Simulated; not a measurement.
System: CaGaSiH, space group P3m1 (No. 156), 4 atoms in the cell, relaxed with r2SCAN; a = 4.068 Å, c = 4.751 Å (hexagonal axes). Starting point: PBE, built-in PAW set, no spin polarisation, no spin-orbit coupling, 6×6×4 k mesh, 420 eV cutoff, fixed occupations. Many-body step: G0W0 with empty bands 203, screening cutoff 120 eV and frequency treatment contour deformation.

In PBE the smallest gap over these k points is 0.26 eV, with direct gaps of 1.31 eV at M, 1.44 eV at A and 1.46 eV at K.

What does G0W0 give?

Answer. Over the k points that were corrected, the smallest gap goes from 0.26 eV in PBE (A to M) to 0.79 eV in G0W0 (A to M), a change of +0.53 eV. Counted from the valence top, the lowest empty level moves by +0.53 eV at M, +0.90 eV at A and +0.66 eV at K; over the 11 points that were corrected the shifts run from +0.41 to +0.90 eV: a spread of 0.49 eV on a mean of 0.60 eV, so one scissor shift doesn't describe this level. Only two empty levels a point were corrected, so a higher one could drop under them. The top filled level also moves against the valence top, by +0.11 eV at K. The quasiparticle weight (renormalisation factor) lies between 0.72 and 0.76 for the top filled and first empty levels.

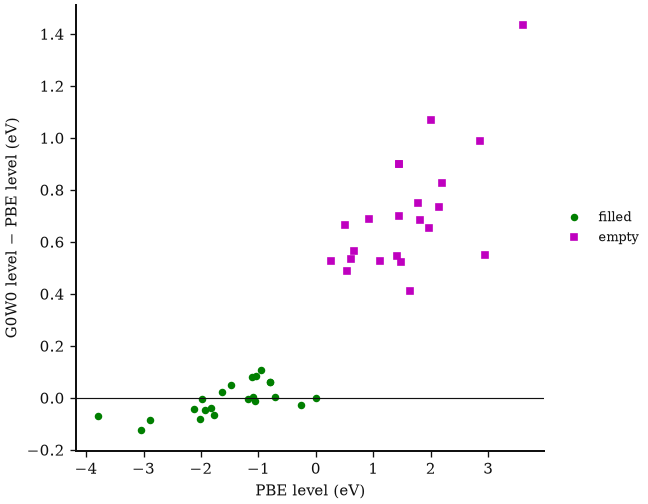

Change of each level from PBE to G0W0 against its PBE energy, both sets counted from their own valence top.

```csv
k point,PBE direct gap (eV),G0W0 direct gap (eV)
M,1.31,1.76
A,1.44,2.34
K,1.46,2.01
```

The filled d shell of Ga makes such GW gaps lie low. The GW screening of so narrow a gap isn't settled on this k mesh. The k mesh is thin for GW. Bands, cutoffs and mesh are finite, so these values aren't at the basis limit.

Cost: the run behind this (4 atoms in its input) took 11 min of wall time on 2 threads of Arm Neoverse N1, with a peak memory of 0.63 GiB. Launch command: `dft run input.yaml --threads 2 --pin off --max-ram 2211MiB --backend cpu --events-out ev --progress --plain --runs-dir out`. The host was shared, so the time is rough. The program was a development build.
